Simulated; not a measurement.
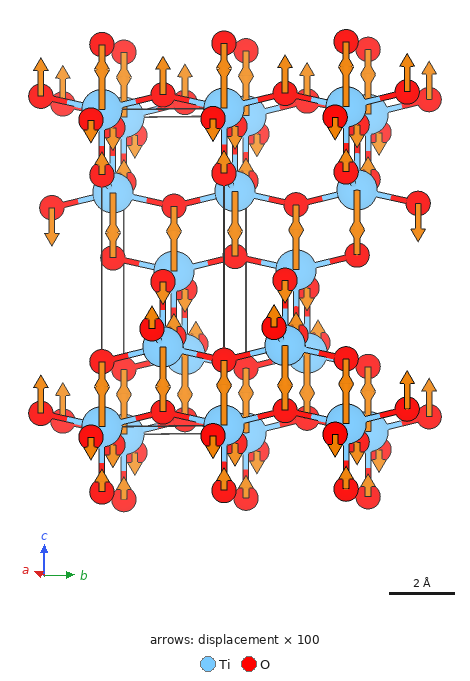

A relaxation of crystalline TiO$_{2}$ (set up in Imma). The starting structure is drawn; orange arrows show the displacements (the part carried along by the change of the cell is left out), magnified 100 times.

A ball-and-stick model of the cell of the calculation, repeated 1 × 2 × 1 with one cell outlined, seen from a free direction.

Case: uniaxial strain along a of -1.5 %; b, c and atoms relaxed.

The calculation used DFT PBE+U, scalar-relativistic, plane waves, PAW. (plane-wave cutoff 420 eV; k-point mesh 6 × 6 × 4; occupations gaussian; smearing width 0.02 eV; U Ti 4.0 eV; no spin polarisation; cell relaxed at fixed a, angles; force threshold 0.008 eV/Å; at most 40 steps)

What happened in the run?

The largest moves relative to the cell, 0.017 Å, are those of Ti atoms. Largest moves by element: Ti 0.017 Å, O 0.012 Å. Cell: a unchanged at 3.761 Å, b 3.832 → 3.829 Å (−0.1 %), c 9.812 → 9.860 Å (+0.5 %). Volume +0.4 %. Some distances before and after: Ti–Ti 3.091 → 3.127 Å, O–Ti 2.014 → 2.034 Å, O–Ti 2.014 → 1.995 Å, Ti–Ti 3.113 → 3.095 Å. The space group, which depends on the tolerance, stays Imma (No. 74). The energy falls by 18.6 meV per cell of the calculation in 5 accepted moves (7 points after the start). Largest force component: 0.45 eV/Å at the start, 0.00026 eV/Å at the end. Pressure: 1.61 GPa at the start and 1.17 GPa at the end. The SCF was repeated twice at an unchanged geometry on a basis and grid sized afresh for the cell, which shifted the energy by 2.2 meV per cell of the calculation at most.

Timing: a run of the PBE+U cell relaxation behind this (12 atoms in its input) took 3.8 min of wall time on one thread of Arm Neoverse V2, with a peak memory of 0.85 GiB. The command was `dft run input.yaml --threads 1 --pin off --max-ram 2560MiB --backend cpu --events-out ev --progress --plain --runs-dir out`. The host was shared, so the time is rough. The program was a development build.
